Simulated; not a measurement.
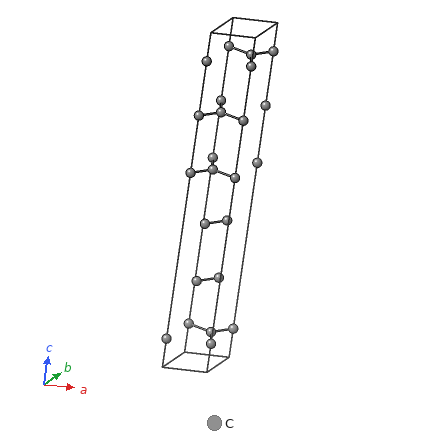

The system is C (R-3m, No. 166; 12 atoms in the cell); the picture shows the reference structure. Gamma surface: rigid slide across a plane, one fault a cell; the plane is (0 0 1) of the conventional cell. Places are given modulo a cell vector. The map is drawn in real space over the plane of the slide. Nothing is relaxed (rigid halves, spacing across the cut fixed). The scan uses a 6 × 6 grid; 10 points were computed and 26 follow by symmetry. Energies are in mJ/m², from the perfect crystal. 34 points of the grid have a gap on the k-mesh. Method: DFT PBE+D3(BJ), scalar-relativistic, plane waves, PAW. Settings: cutoff 520 eV, k-mesh 15×15×2 in the order of the run's cell vectors, gaussian smearing 0.03 eV, no spin polarisation.

Its coordinates:

```yaml
crystal:
  lattice:
    - [-2.46479, 0.00000, 0.00000]
    - [-1.23240, -2.13457, 0.00000]
    - [0.00000, 0.00000, 20.80662]
  atoms:
    - { symbol: C, position: [0.66667, 0.66667, 0.24780] }
    - { symbol: C, position: [0.00000, 0.00000, 0.91447] }
    - { symbol: C, position: [0.33333, 0.33333, 0.58114] }
    - { symbol: C, position: [0.66667, 0.66667, 0.08556] }
    - { symbol: C, position: [0.00000, 0.00000, 0.75223] }
    - { symbol: C, position: [0.33333, 0.33333, 0.41890] }
    - { symbol: C, position: [0.66667, 0.66667, 0.41888] }
    - { symbol: C, position: [0.00000, 0.00000, 0.08554] }
    - { symbol: C, position: [0.33333, 0.33333, 0.75221] }
    - { symbol: C, position: [0.66667, 0.66667, 0.91449] }
    - { symbol: C, position: [0.00000, 0.00000, 0.58116] }
    - { symbol: C, position: [0.33333, 0.33333, 0.24782] }
```

Range: slide along a1 from 0.000 to 0.833; slide along a2 from 0.000 to 0.833.

> Predict the map.

The lowest grid point is at (4/6, 4/6) of the cell vectors, −34.6 mJ/m² from the perfect crystal. The reference structure, at (0/6, 0/6) of the cell vectors, is a maximum of this map. The highest grid point, (0/6, 0/6) of the cell vectors, lies 34.6 mJ/m² above the lowest. On the interpolated surface the easiest way out of the lowest well to its copy in the next cell or period passes a barrier of about 5.2 mJ/m².

| slide along a2 ↓, slide along a1 → | 0/6 | 1/6 | 2/6 | 3/6 | 4/6 | 5/6 |
| --- | --- | --- | --- | --- | --- | --- |
| 5/6 | −7.8 | −7.8 | −19.5 | −30.7 | −30.7 | −19.5 |
| 4/6 | −22.8 | −18.8 | −22.8 | −30.7 | −34.6 | −30.7 |
| 3/6 | −29.7 | −28.5 | −28.5 | −29.7 | −30.7 | −30.7 |
| 2/6 | −22.8 | −28.5 | −29.5 | −28.5 | −22.8 | −19.5 |
| 1/6 | −7.8 | −18.8 | −28.5 | −28.5 | −18.8 | −7.8 |
| 0/6 | 0.0 | −7.8 | −22.8 | −29.7 | −22.8 | −7.8 |

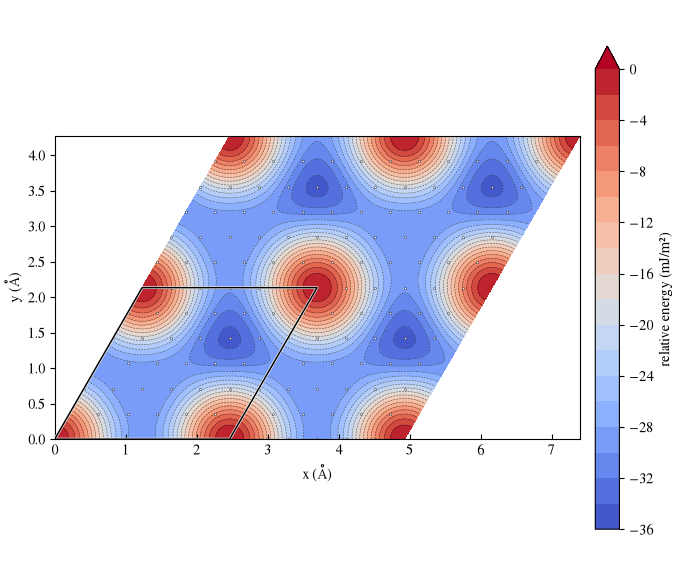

The picture shows filled contours, dots at the grid points, the outline of one cell of the 2 × 2 shown, one colour for all values above the top of the scale. Between grid points the surface is interpolated.

Each point was launched as `dft run input.yaml --threads 2 --pin off --max-ram 4096MiB --backend cpu --events-out ev --progress --plain --runs-dir out`. The whole map (10 points run) took 13 min on 2 threads of Arm Neoverse N1 (shared host).

PAW datasets: the set soft_1.
